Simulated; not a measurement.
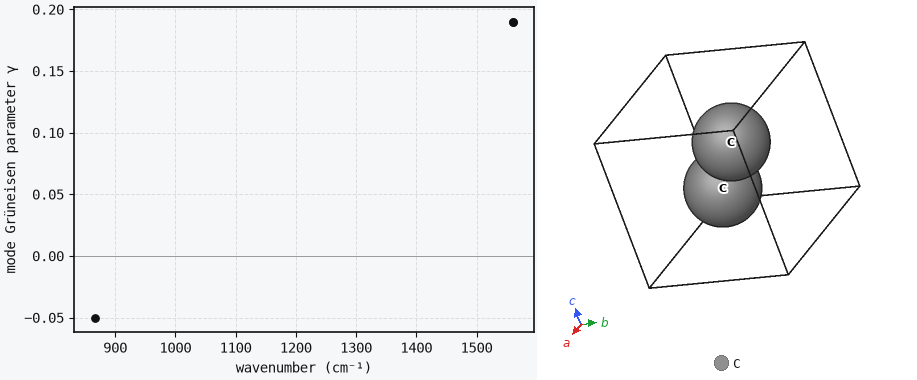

Mode Grüneisen parameters against frequency for C, space group R-3m (No. 166). The cell is drawn beside the plot.

They run from −0.05 to 0.19.

Calculation: mode Grüneisen parameters, minus d ln(frequency) over d ln(volume), from cells at 0.98 and 1.02 times the rest volume with shape and atoms relaxed, modes matched by rank; plane waves with PAW datasets, Γ-centred k mesh. Level: PBE with D3(BJ), no spin polarisation.

```csv
setting,value
wave cutoff,420 eV
k mesh,12×12×12
occupations,fixed
phonon method,linear response
q mesh,1×1×1
```

Starting cell:
```
CELL_PARAMETERS angstrom
1.23253 0.71160 3.34938
-1.23253 0.71160 3.34938
0.00000 -1.42320 3.34938
ATOMIC_POSITIONS crystal
C 0.16658 0.16658 0.16658
C 0.83342 0.83342 0.83342
```

Note: a crossing between the sampled k points may be missed; coarse k mesh; response not fully shown to be converged on the k mesh.

Input of one of the runs behind the figure:
```
crystal:
  lattice:
    - [1.2325275279, 0.7116001, 3.3493823342]
    - [-1.2325275279, 0.7116001, 3.3493823342]
    - [0.0, -1.4232002, 3.3493823342]
  atoms:
    - { symbol: C, position: [0.1665844938, 0.1665844938, 0.1665844938] }
    - { symbol: C, position: [0.8334155062, 0.8334155062, 0.8334155062] }
basis:
  ecutwfc: 420
kpoints:
  mp_grid: { grid: [12, 12, 12] }
hamiltonian:
  xc: pbe
  dispersion: d3bj
scf:
  occupations: { method: fixed }
output:
  eigenvalues: true
phonons:
  method: dfpt
  dielectric: true
  rigid_motions: translations
  eigenvectors: true
```

Command:
```bash
dft run input.yaml --threads 1 --pin off --max-ram 3072MiB --backend cpu --events-out ev --progress --plain --runs-dir out
```

Wall-clock times: PBE+D3(BJ) cell relaxation (2 atoms), 3.2 s; PBE+D3(BJ) fixed-volume relaxation (2 runs, 2 atoms), 7 to 8.7 s each; PBE+D3(BJ) phonon run (3 runs), 64 to 68 s each. They ran on one thread of Intel Xeon 6975P-C (Granite Rapids). The times give a sense of scale, and aren't a controlled comparison. The hosts were shared, so the times are rough. The program was a development build.
